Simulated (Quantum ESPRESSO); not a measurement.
**A series of single points on Ge**

System: Ge (Cmcm, 2 atoms in the cell).
Method: Kohn-Sham DFT of a periodic cell, r2SCAN, SG15 PBE 1.2, no spin polarisation (Quantum ESPRESSO 7.5).

The 7 runs differ only in the geometry, by an even scaling of the cell at fixed fractional positions. The structure derives from a Materials Project entry.

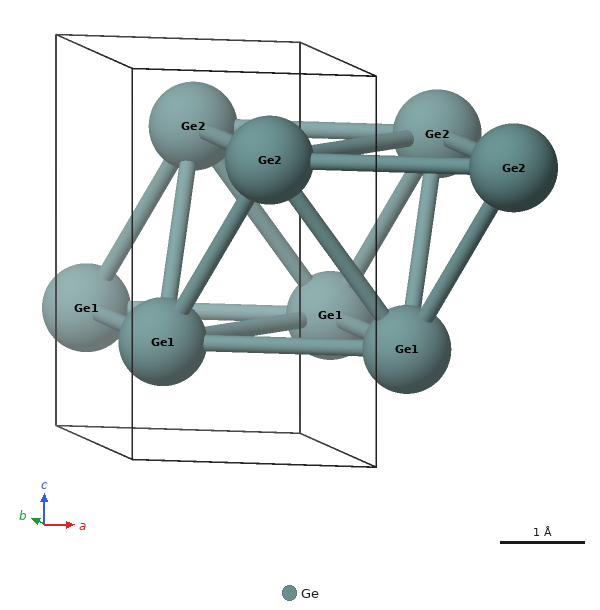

Figure 1. The structure of run 4 (ball-and-stick view of the cell of the calculation, repeated 2 × 2 × 1, seen slightly off an axis; atoms are numbered from 1 in the order of the input). An atom can appear more than once, as a periodic image.

**Input of run 4**
```
&CONTROL
  calculation = 'scf'
  prefix = 'pwscf'
  outdir = './tmp'
  pseudo_dir = './pseudo'
  tstress = .true.
  disk_io = 'nowf'
/
&SYSTEM
  ibrav = 0
  nat = 2
  ntyp = 1
  ecutwfc = 70
  nbnd = 21
  input_dft = 'r2scan'
  occupations = 'smearing'
  smearing = 'fd'
  degauss = 0.00367493
  nosym = .true.
  nr1 = 32
  nr2 = 32
  nr3 = 60
/
&ELECTRONS
  conv_thr = 1d-08
  electron_maxstep = 120
  mixing_beta = 0.5
/
ATOMIC_SPECIES
Ge    72.6300 Ge_ONCV_PBE-1.2.upf
CELL_PARAMETERS angstrom
   1.4880529250   -2.5946896100    0.0000000000
   1.4880529250    2.5946896100    0.0000000000
   0.0000000000    0.0000000000    4.7275957900
ATOMIC_POSITIONS crystal
Ge     0.3334466300    0.6665533700    0.2500000000
Ge     0.6665533700    0.3334466300    0.7500000000
K_POINTS automatic
7 7 4 0 0 0
```

Command:
```bash
OMP_NUM_THREADS=1 mpirun -n 2 pw.x -nk 2 -in pw.in > pw.out
```

Lattice vectors (Å) and fractional positions of run 4:
```
   1.488053   -2.594690    0.000000
   1.488053    2.594690    0.000000
   0.000000    0.000000    4.727596
Ge  0.333447  0.666553  0.250000
Ge  0.666553  0.333447  0.750000
```

Run 2 differs from it as follows:
```diff
-   1.4880529250   -2.5946896100    0.0000000000
-   1.4880529250    2.5946896100    0.0000000000
-   0.0000000000    0.0000000000    4.7275957900
+   1.4679416364   -2.5596219381    0.0000000000
+   1.4679416364    2.5596219381    0.0000000000
+   0.0000000000    0.0000000000    4.6637015279
```

**Results, with one run withheld**

```csv
run,volume per atom (Å³),"free energy per atom, from the lowest run given (meV)",pressure (GPa)
1,17.158,28.32,6.80
2,17.523,?,?
3,17.888,6.22,2.97
4,18.253,1.32,1.31
5,18.618,0.00,−0.16
6,18.984,1.89,−1.51
7,19.349,6.65,−2.70
```

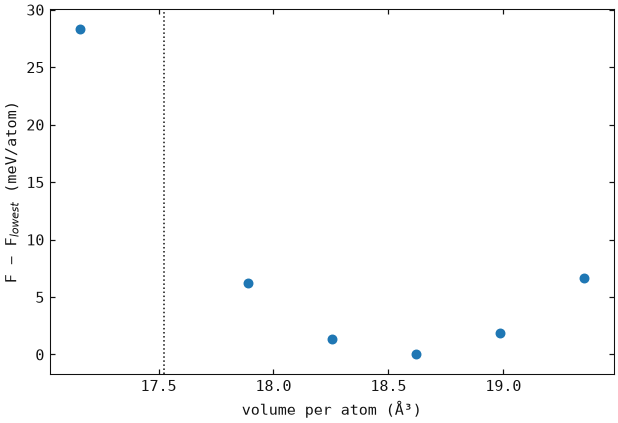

Figure 2. Free energy per atom of the runs given; the dotted line marks run 2.

Fit the runs given and predict run 2.

A cubic polynomial in V^(−2/3) (the Birch–Murnaghan form), fitted to the 6 runs given, misses them by at most 0.01 meV per atom. With x = V^(−2/3) − 0.14373 Å⁻², it reads F = 0.63185 + 1099.4 x + 4.6635e+05 x² + 6.1826e+05 x³ (meV per atom). At run 2 it gives 15.06 meV per atom, and the run itself gives 15.08. The slope of the fit gives a pressure −dF/dV of 4.82 GPa there, and the run prints 4.80 GPa. The fit has its minimum at 18.580 Å³ per atom, where V d²F/dV² gives 72.3 GPa. Cell shape and fractional positions are held, so this is the stiffness under even scaling; the relaxed bulk modulus wasn't computed.

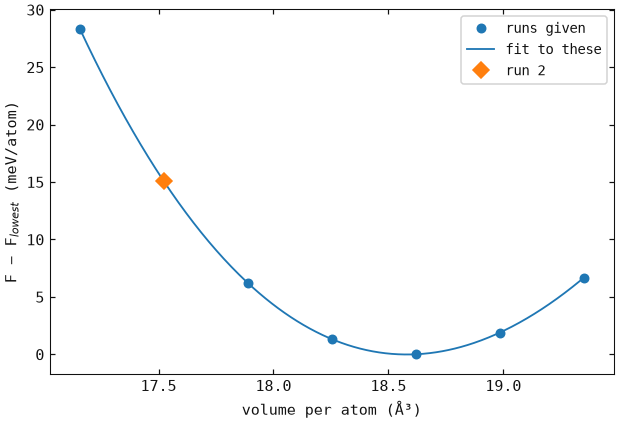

Figure 3. The fit and the withheld run.

**Some lines of the output (run 2)**
```
[...]
     total energy              =    -281.25488321 Ry
     total energy              =    -281.26925037 Ry
     total energy              =    -281.27019058 Ry
     total energy              =    -281.27050250 Ry
     total energy              =    -281.27053294 Ry
     total energy              =    -281.27053365 Ry
     total energy              =    -281.27053392 Ry
     total energy              =    -281.27053396 Ry
     total energy              =    -281.27053397 Ry
     the Fermi energy is    15.0998 ev
!    total energy              =    -281.27053397 Ry
     The total energy is F=E-TS. E is the sum of the following terms:
     Computing stress (Cartesian axis) and pressure
          total   stress  (Ry/bohr**3)                   (kbar)     P=       47.97
```

Notes: Further notes kept with the run: potentials made for another functional. Points of doubt noted for this run: coarse mesh; potentials made for another functional.

Run times: 7 timed runs behind this (r2SCAN single point; inputs of 2 atoms) took 68 to 77 s of wall time each (median 73 s), on 2 MPI ranks of Intel Xeon 6975P-C (Granite Rapids). The hosts were shared with other jobs, which can slow a run.
